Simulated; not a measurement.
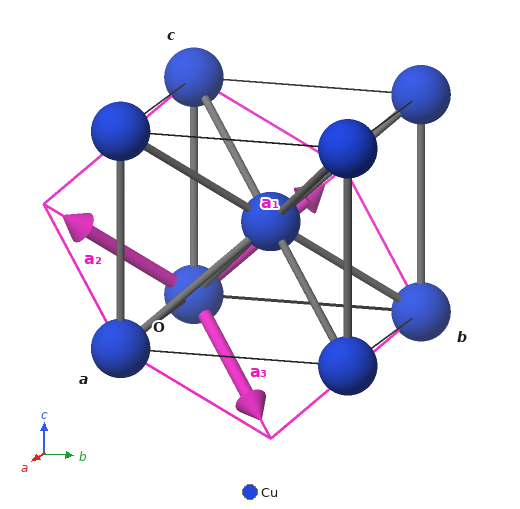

The conventional cell (thin) and a primitive cell (coloured, vectors a₁, a₂, a₃). Crystal: Cu, the end point of a relaxation at a target pressure of 3 GPa with DFT PBE, scalar-relativistic, plane waves, PAW. Symmetry computed with spglib at a tolerance of 0.002 Å; standard conventional cell.

a = 2.929 Å, b = 2.929 Å, c = 2.743 Å, α = 90.00°, β = 90.00°, γ = 90.00°.

Question: What is the centring, and how are the primitive vectors built?

Answer: I, body-centred tetragonal, with lattice points at (0, 0, 0), (1/2, 1/2, 1/2). a₁ = −1/2 a + 1/2 b + 1/2 c; a₂ = 1/2 a − 1/2 b + 1/2 c; a₃ = 1/2 a + 1/2 b − 1/2 c.

Question: Give the primitive cell's size and content.

Answer: Edges 2.484, 2.484, 2.484 Å; angles 107.74°, 107.74°, 112.98°; volume 11.77 Å³, 1/2 of the conventional cell; 1 of its 2 atoms.

The run behind this needed 42 s of wall time on one thread (processor not recorded). The program was a development build.
